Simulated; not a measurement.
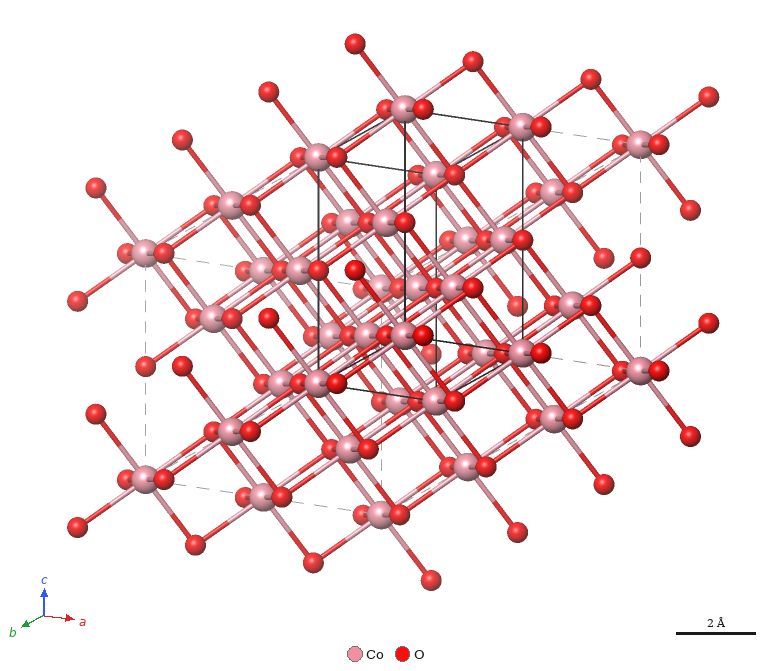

Structure drawing (ball-and-stick), viewed from a general direction. A 2×3×1 array of cells is drawn; the conventional unit cell has the solid edges. Some neighbours outside the box are added.

The material is CoO. The structure has R-3m (No. 166) symmetry and a rhombohedral (trigonal R) lattice. The cell has 6 atoms, namely 3 Co, 3 O. Each Co atom is coordinated by six O in an octahedral arrangement at about 2.1 Å. Each O has six Co in an octahedral arrangement at about 2.1 Å. The bonds build a three-dimensional framework.

Origin of the cell: a structure listed in the Materials Project. The geometry was optimised with the program, DFT PBE, scalar-relativistic, plane waves, PAW.

Run time: a run of the PBE cell relaxation behind this (2 atoms in its input) took 5.1 min of wall time on one thread of AMD EPYC 7R43 (Zen 3), with a peak memory of 0.67 GiB. The host was shared with other jobs. The program was a development build.
